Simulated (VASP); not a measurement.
# Optical-spectrum calculation of TiS2 (part 2 of 3)

TiS2 (3 atoms in the cell); Kohn-Sham DFT of a periodic cell, PBE, VASP PAW PBE potentials, recommended, no spin polarisation (VASP 6.6.1); cutoff 520 eV, 18×18×10 k-mesh, Gaussian smearing of 0.05 eV. The structure derives from an entry of the Crystallography Open Database.

Geometry of the input (Å; fractional positions):
```
3.3585  0.0000  0.0000
-1.6792  2.9085  0.0000
0.0000  0.0000  5.5231
Ti 0.0000  0.0000  0.0000
S  0.3333  0.6667  0.2588
S  0.6667  0.3333  0.7412
```

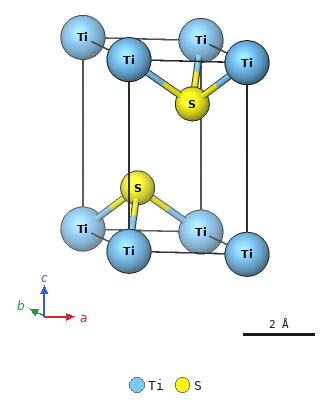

**Figure 1.** The structure (ball-and-stick view of the cell of the calculation, seen slightly off an axis).

### Parts of OUTCAR, continued
```
  FORCE on cell =-STRESS in cart. coord.  units (eV):
  Direction    XX          YY          ZZ          XY          YZ          ZX
  --------------------------------------------------------------------------------------
  -------------------------------------------------------------------------------------
  Total        1.2670077      1.2670077      1.2892282      0.0000000      0.0000000      0.0000000
  in kB       37.6268695     37.6268695     38.2867615      0.0000000      0.0000000      0.0000000
  external PRESSURE =      37.8468335 kB  Pullay stress =       0.0000000 kB

 VOLUME and BASIS-vectors are now :
 -----------------------------------------------------------------------------
  energy-cutoff  :      520.00
  volume of cell :       53.95
      direct lattice vectors                 reciprocal lattice vectors
     3.358455485  0.000000000  0.000000000     0.297755919  0.171909460  0.000000000
    -1.679227742  2.908507768  0.000000000     0.000000000  0.343818920  0.000000000
     0.000000000  0.000000000  5.523087640     0.000000000  0.000000000  0.181058145

 POSITION                                       TOTAL-FORCE (eV/Angst)
 -----------------------------------------------------------------------------------
      0.00000      0.00000      0.00000        -0.000000      0.000000      0.000000
     -0.00000      1.93901      1.42919        -0.000000      0.000000     -0.023108
      1.67923      0.96950      4.09389         0.000000     -0.000000      0.023108
 -----------------------------------------------------------------------------------
    total drift:                               -0.000000     -0.000000      0.000000

  FREE ENERGIE OF THE ION-ELECTRON SYSTEM (eV)
  ---------------------------------------------------
  free  energy   TOTEN  =       -19.8752607354 eV

  energy  without entropy=      -19.8748359725  energy(sigma->0) =      -19.87504835

 electrical conductivity sigma (Mega S m-1) (frequency dependency in vasprun.xml)
  --------------------------------------------------------------------------------------
       0.003       0.000       0.000
       0.000       0.003       0.000
       0.000       0.000       0.001

  frequency dependent IMAGINARY DIELECTRIC FUNCTION (independent particle, no local field effects) density-density
     E(ev)      X         Y         Z        XY        YZ        ZX
  --------------------------------------------------------------------------------------------------------------
     0.00000     0.00000     0.00000     0.00000     0.00000     0.00000     0.00000
     1.09944    16.76242    16.76242    11.52028     0.00000    -0.00000     0.00000
     2.19887    15.29831    15.29831     7.12028    -0.00000    -0.00000     0.00000
     3.29831     8.99380     8.99380     6.27046    -0.00000    -0.00000     0.00000
     4.39775    11.09285    11.09285    12.15987    -0.00000     0.00000     0.00000
     5.49718     6.02516     6.02516     7.50112    -0.00000     0.00000     0.00000
     6.59662     3.96976     3.96976     4.96984     0.00000     0.00000     0.00000
     7.69606     1.45266     1.45266     2.74487     0.00000    -0.00000    -0.00000
     8.79549     3.30686     3.30686     5.32602     0.00000    -0.00000    -0.00000
     9.89493     6.16718     6.16718     5.94594    -0.00000     0.00000     0.00000
    10.99436     3.62624     3.62624     3.54181     0.00000    -0.00000    -0.00000
    12.09380     3.76476     3.76476     3.82166    -0.00000    -0.00000    -0.00000
    13.19324     2.44513     2.44513     2.30832     0.00000    -0.00000    -0.00000
    14.29267     1.85262     1.85262     1.76081    -0.00000    -0.00000     0.00000
    15.39211     1.20576     1.20576     0.89889    -0.00000    -0.00000     0.00000
    16.49155     0.71300     0.71300     0.63430     0.00000    -0.00000    -0.00000
    17.59098     0.54958     0.54958     0.55879    -0.00000    -0.00000     0.00000
    18.69042     0.36608     0.36608     0.48128     0.00000     0.00000     0.00000
    19.78986     0.23439     0.23439     0.28664    -0.00000     0.00000     0.00000
    20.88929     0.19778     0.19778     0.18610    -0.00000     0.00000    -0.00000
    21.98873     0.18424     0.18424     0.14386    -0.00000    -0.00000    -0.00000
    23.08817     0.12943     0.12943     0.13102    -0.00000     0.00000     0.00000
    24.18760     0.10779     0.10779     0.11785    -0.00000    -0.00000     0.00000
    25.28704     0.08796     0.08796     0.09468    -0.00000    -0.00000     0.00000
    26.38648     0.07412     0.07412     0.08726     0.00000     0.00000    -0.00000
    27.48591     0.07069     0.07069     0.08316     0.00000    -0.00000    -0.00000
    28.58535     0.05221     0.05221     0.07184     0.00000     0.00000    -0.00000
    29.68478     0.05229     0.05229     0.05798    -0.00000    -0.00000    -0.00000
    30.78422     0.04385     0.04385     0.04925     0.00000     0.00000     0.00000
    31.88366     0.04517     0.04517     0.04817    -0.00000     0.00000     0.00000
    32.98309     0.04774     0.04774     0.05589    -0.00000     0.00000    -0.00000
    34.08253     0.41872     0.41872     0.74874     0.00000     0.00000     0.00000
    35.18197     1.00387     1.00387     0.61674     0.00000     0.00000     0.00000
    36.28140     0.12330     0.12330     0.10002     0.00000    -0.00000     0.00000
    37.38084     0.58844     0.58844     0.64478    -0.00000    -0.00000    -0.00000
    38.48028     0.03095     0.03095     0.04739     0.00000    -0.00000    -0.00000
    39.57971     0.01328     0.01328     0.01659     0.00000     0.00000     0.00000
    40.67915     0.03720     0.03720     0.06294     0.00000     0.00000    -0.00000
    41.77859     0.06326     0.06326     0.06902    -0.00000    -0.00000     0.00000
    42.87802     0.05809     0.05809     0.04474     0.00000     0.00000    -0.00000
    43.97746     0.04343     0.04343     0.03984    -0.00000    -0.00000     0.00000
    45.07690     0.02271     0.02271     0.02645    -0.00000     0.00000     0.00000
    46.17633     0.02737     0.02737     0.02799    -0.00000     0.00000    -0.00000
    47.27577     0.01411     0.01411     0.01071     0.00000    -0.00000    -0.00000
    48.37521     0.00688     0.00688     0.00752     0.00000    -0.00000    -0.00000
    49.47464     0.00440     0.00440     0.00508    -0.00000    -0.00000    -0.00000
    50.57408     0.00377     0.00377     0.00383    -0.00000    -0.00000     0.00000
    51.67351     0.00722     0.00722     0.00592     0.00000    -0.00000     0.00000
    52.77295     0.00824     0.00824     0.00695    -0.00000     0.00000    -0.00000
    53.87239     0.00702     0.00702     0.00742    -0.00000     0.00000    -0.00000
    54.97182     0.00793     0.00793     0.00728    -0.00000    -0.00000    -0.00000
    56.07126     0.00742     0.00742     0.00813     0.00000    -0.00000    -0.00000
    57.17070     0.00875     0.00875     0.01003     0.00000     0.00000     0.00000
    58.27013     0.01267     0.01267     0.01299     0.00000    -0.00000     0.00000
    59.36957     0.00447     0.00447     0.00489    -0.00000    -0.00000    -0.00000
    60.46901     0.00566     0.00566     0.00543    -0.00000     0.00000    -0.00000
    61.56844     0.00276     0.00276     0.00295    -0.00000    -0.00000    -0.00000
    62.66788     0.00291     0.00291     0.00290    -0.00000    -0.00000     0.00000
    63.76732     0.00625     0.00625     0.00474    -0.00000    -0.00000    -0.00000
    64.86675     0.00618     0.00618     0.00616     0.00000     0.00000    -0.00000
    65.96619     0.00309     0.00309     0.00307     0.00000    -0.00000     0.00000
    67.06563     0.00324     0.00324     0.00228     0.00000    -0.00000     0.00000
    68.16506     0.00400     0.00400     0.00354     0.00000    -0.00000     0.00000
    69.26450     0.00203     0.00203     0.00169    -0.00000    -0.00000    -0.00000
    70.36393     0.00105     0.00105     0.00150     0.00000    -0.00000    -0.00000
    71.46337     0.00090     0.00090     0.00145    -0.00000     0.00000     0.00000
    72.56281     0.00141     0.00141     0.00249     0.00000    -0.00000    -0.00000
    73.66224     0.00154     0.00154     0.00184     0.00000    -0.00000     0.00000
    74.76168     0.00109     0.00109     0.00143     0.00000     0.00000    -0.00000
    75.86112     0.00183     0.00183     0.00181    -0.00000    -0.00000    -0.00000
    76.96055     0.00175     0.00175     0.00206     0.00000     0.00000    -0.00000
    78.05999     0.00136     0.00136     0.00172    -0.00000     0.00000    -0.00000
    79.15943     0.00267     0.00267     0.00187     0.00000    -0.00000     0.00000
    80.25886     0.00274     0.00274     0.00151     0.00000     0.00000    -0.00000
    81.35830     0.00189     0.00189     0.00157     0.00000    -0.00000     0.00000
    82.45774     0.00272     0.00272     0.00194    -0.00000    -0.00000    -0.00000
    83.55717     0.00120     0.00120     0.00291     0.00000    -0.00000     0.00000
    84.65661     0.00143     0.00143     0.00154     0.00000    -0.00000    -0.00000
    85.75605     0.00207     0.00207     0.00132     0.00000    -0.00000     0.00000
    86.85548     0.00156     0.00156     0.00121     0.00000    -0.00000    -0.00000
    87.95492     0.00134     0.00134     0.00155     0.00000     0.00000     0.00000
    89.05435     0.00123     0.00123     0.00081     0.00000     0.00000     0.00000
    90.15379     0.00021     0.00021     0.00024     0.00000     0.00000     0.00000
    91.25323     0.00008     0.00008     0.00013     0.00000     0.00000    -0.00000
    92.35266     0.00007     0.00007     0.00007    -0.00000     0.00000    -0.00000
    93.45210     0.00007     0.00007     0.00007    -0.00000     0.00000    -0.00000
    94.55154     0.00006     0.00006     0.00006    -0.00000     0.00000    -0.00000
    95.65097     0.00006     0.00006     0.00006    -0.00000     0.00000    -0.00000
    96.75041     0.00006     0.00006     0.00006    -0.00000     0.00000    -0.00000
    97.84985     0.00006     0.00006     0.00006    -0.00000     0.00000    -0.00000
    98.94928     0.00005     0.00005     0.00005    -0.00000     0.00000    -0.00000
   100.04872     0.00005     0.00005     0.00005    -0.00000     0.00000    -0.00000
   101.14816     0.00005     0.00005     0.00005    -0.00000     0.00000    -0.00000
   102.24759     0.00005     0.00005     0.00005    -0.00000     0.00000    -0.00000
   103.34703     0.00005     0.00005     0.00005    -0.00000     0.00000    -0.00000
   104.44647     0.00004     0.00004     0.00004    -0.00000     0.00000    -0.00000
   105.54590     0.00004     0.00004     0.00004    -0.00000     0.00000    -0.00000
   106.64534     0.00004     0.00004     0.00004    -0.00000     0.00000    -0.00000
   107.74478     0.00004     0.00004     0.00004    -0.00000     0.00000    -0.00000
   108.84421     0.00004     0.00004     0.00004    -0.00000     0.00000    -0.00000

  frequency dependent      REAL DIELECTRIC FUNCTION (independent particle, no local field effects) density-density
     E(ev)        X           Y           Z          XY          YZ          ZX
  --------------------------------------------------------------------------------------------------------------
     0.00000    26.94849    26.94849    16.24396     0.00000     0.00000     0.00000
     1.09944    27.00826    27.00826    15.61373     0.00000     0.00000     0.00000
     2.19887    -2.91406    -2.91406     8.19537     0.00000    -0.00000     0.00000
     3.29831     6.46891     6.46891    11.16520    -0.00000    -0.00000     0.00000
     4.39775     2.70640     2.70640     4.49065    -0.00000    -0.00000    -0.00000
     5.49718    -2.41985    -2.41985    -1.11726    -0.00000     0.00000    -0.00000
     6.59662    -1.74202    -1.74202    -0.32643    -0.00000     0.00000     0.00000
     7.69606     0.91145     0.91145     1.26862     0.00000    -0.00000    -0.00000
     8.79549     2.77076     2.77076     2.87438     0.00000     0.00000     0.00000
     9.89493     0.79176     0.79176    -0.75593     0.00000     0.00000     0.00000
    10.99436    -0.15492    -0.15492    -0.54475    -0.00000     0.00000    -0.00000
    12.09380    -1.01954    -1.01954    -1.57553    -0.00000     0.00000     0.00000
    13.19324    -1.33909    -1.33909    -1.82091    -0.00000    -0.00000     0.00000
    14.29267    -1.67397    -1.67397    -1.79742    -0.00000    -0.00000    -0.00000
    15.39211    -1.42052    -1.42052    -1.27818    -0.00000    -0.00000     0.00000
    16.49155    -0.90815    -0.90815    -0.82032     0.00000     0.00000     0.00000
    17.59098    -0.65622    -0.65622    -0.57799     0.00000    -0.00000    -0.00000
    18.69042    -0.43020    -0.43020    -0.36066     0.00000     0.00000     0.00000
    19.78986    -0.22208    -0.22208    -0.26392    -0.00000    -0.00000    -0.00000
    20.88929    -0.01793    -0.01793    -0.04722     0.00000    -0.00000     0.00000
    21.98873     0.12860     0.12860     0.13288    -0.00000    -0.00000     0.00000
    23.08817     0.24357     0.24357     0.26386     0.00000    -0.00000     0.00000
    24.18760     0.34135     0.34135     0.36108    -0.00000     0.00000    -0.00000
    25.28704     0.42977     0.42977     0.43568     0.00000    -0.00000     0.00000
    26.38648     0.51052     0.51052     0.50977    -0.00000    -0.00000     0.00000
    27.48591     0.57192     0.57192     0.57750    -0.00000    -0.00000    -0.00000
    28.58535     0.64185     0.64185     0.63798     0.00000    -0.00000    -0.00000
    29.68478     0.71667     0.71667     0.71403     0.00000    -0.00000     0.00000
    30.78422     0.80219     0.80219     0.80354     0.00000    -0.00000     0.00000
    31.88366     0.89859     0.89859     0.90017    -0.00000     0.00000     0.00000
    32.98309     1.06536     1.06536     1.09232    -0.00000     0.00000     0.00000
    34.08253     1.55527     1.55527     1.68296    -0.00000     0.00000     0.00000
    35.18197     1.72799     1.72799     0.90390    -0.00000    -0.00000    -0.00000
    36.28140     0.03567     0.03567     0.37301    -0.00000    -0.00000    -0.00000
    37.38084     0.20652     0.20652     0.20412     0.00000     0.00000    -0.00000
    38.48028     0.23047     0.23047     0.18591    -0.00000     0.00000     0.00000
    39.57971     0.48514     0.48514     0.48431    -0.00000    -0.00000     0.00000
    40.67915     0.60726     0.60726     0.60933     0.00000    -0.00000    -0.00000
    41.77859     0.62276     0.62276     0.61916    -0.00000     0.00000     0.00000
    42.87802     0.65302     0.65302     0.63155    -0.00000    -0.00000    -0.00000
    43.97746     0.64116     0.64116     0.64193     0.00000    -0.00000    -0.00000
    45.07690     0.67568     0.67568     0.66596    -0.00000    -0.00000     0.00000
    46.17633     0.70470     0.70470     0.70133     0.00000    -0.00000     0.00000
    47.27577     0.72285     0.72285     0.72301    -0.00000    -0.00000     0.00000
    48.37521     0.74294     0.74294     0.74312    -0.00000    -0.00000     0.00000
    49.47464     0.76323     0.76323     0.76327    -0.00000    -0.00000     0.00000
    50.57408     0.78103     0.78103     0.77989    -0.00000    -0.00000     0.00000
    51.67351     0.79659     0.79659     0.79396    -0.00000    -0.00000    -0.00000
    52.77295     0.80691     0.80691     0.80741    -0.00000    -0.00000     0.00000
    53.87239     0.81491     0.81491     0.81589    -0.00000    -0.00000    -0.00000
    54.97182     0.82438     0.82438     0.82465    -0.00000    -0.00000     0.00000
    56.07126     0.83122     0.83122     0.83148    -0.00000    -0.00000     0.00000
    57.17070     0.84112     0.84112     0.84140    -0.00000    -0.00000     0.00000
    58.27013     0.84110     0.84110     0.84098     0.00000    -0.00000     0.00000
    59.36957     0.84885     0.84885     0.84908    -0.00000    -0.00000     0.00000
    60.46901     0.85467     0.85467     0.85475    -0.00000    -0.00000     0.00000
    61.56844     0.86217     0.86217     0.86189    -0.00000    -0.00000     0.00000
    62.66788     0.86934     0.86934     0.86883    -0.00000    -0.00000     0.00000
    63.76732     0.87381     0.87381     0.87286    -0.00000    -0.00000     0.00000
    64.86675     0.87784     0.87784     0.87742     0.00000    -0.00000     0.00000
    65.96619     0.88239     0.88239     0.88200     0.00000    -0.00000     0.00000
    67.06563     0.88774     0.88774     0.88658    -0.00000    -0.00000     0.00000
    68.16506     0.89066     0.89066     0.89092     0.00000    -0.00000     0.00000
    69.26450     0.89300     0.89300     0.89424    -0.00000    -0.00000     0.00000
    70.36393     0.89777     0.89777     0.89853    -0.00000    -0.00000     0.00000
    71.46337     0.90193     0.90193     0.90229    -0.00000    -0.00000     0.00000
    72.56281     0.90587     0.90587     0.90513     0.00000    -0.00000     0.00000
    73.66224     0.90839     0.90839     0.90832     0.00000    -0.00000     0.00000
    74.76168     0.91201     0.91201     0.91146    -0.00000    -0.00000     0.00000
    75.86112     0.91458     0.91458     0.91426    -0.00000    -0.00000     0.00000
    76.96055     0.91689     0.91689     0.91733    -0.00000    -0.00000     0.00000
    78.05999     0.92008     0.92008     0.91941    -0.00000    -0.00000     0.00000
    79.15943     0.92269     0.92269     0.92170    -0.00000    -0.00000     0.00000
    80.25886     0.92322     0.92322     0.92374    -0.00000    -0.00000     0.00000
    81.35830     0.92602     0.92602     0.92621    -0.00000    -0.00000    -0.00000
    82.45774     0.92726     0.92726     0.92831    -0.00000    -0.00000     0.00000
    83.55717     0.92957     0.92957     0.93113    -0.00000    -0.00000     0.00000
    84.65661     0.93174     0.93174     0.93019    -0.00000    -0.00000     0.00000
    85.75605     0.93386     0.93386     0.93339    -0.00000    -0.00000     0.00000
    86.85548     0.93480     0.93480     0.93509    -0.00000    -0.00000     0.00000
    87.95492     0.93625     0.93625     0.93617    -0.00000    -0.00000     0.00000
    89.05435     0.93653     0.93653     0.93691    -0.00000    -0.00000     0.00000
    90.15379     0.93929     0.93929     0.93911    -0.00000    -0.00000     0.00000
    91.25323     0.94119     0.94119     0.94103    -0.00000    -0.00000     0.00000
    92.35266     0.94285     0.94285     0.94278    -0.00000    -0.00000     0.00000
    93.45210     0.94438     0.94438     0.94432    -0.00000    -0.00000     0.00000
    94.55154     0.94582     0.94582     0.94576    -0.00000    -0.00000     0.00000
    95.65097     0.94718     0.94718     0.94713    -0.00000    -0.00000     0.00000
    96.75041     0.94849     0.94849     0.94844    -0.00000    -0.00000     0.00000
    97.84985     0.94974     0.94974     0.94969    -0.00000    -0.00000     0.00000
    98.94928     0.95094     0.95094     0.95089    -0.00000    -0.00000     0.00000
   100.04872     0.95209     0.95209     0.95204    -0.00000    -0.00000     0.00000
   101.14816     0.95319     0.95319     0.95315    -0.00000    -0.00000     0.00000
   102.24759     0.95426     0.95426     0.95422    -0.00000    -0.00000     0.00000
   103.34703     0.95529     0.95529     0.95525    -0.00000    -0.00000     0.00000
   104.44647     0.95628     0.95628     0.95624    -0.00000    -0.00000     0.00000
   105.54590     0.95724     0.95724     0.95720    -0.00000    -0.00000     0.00000
   106.64534     0.95816     0.95816     0.95812    -0.00000    -0.00000     0.00000
   107.74478     0.95906     0.95906     0.95902    -0.00000    -0.00000     0.00000
```

Run time: the VASP run behind this (3 atoms in its input) took 90 s on 4 MPI ranks of Intel Xeon 6975P-C (Granite Rapids). The command was `mpirun -np 4 vasp_std > vasp.out`. The host was shared with other jobs, which can slow a run.
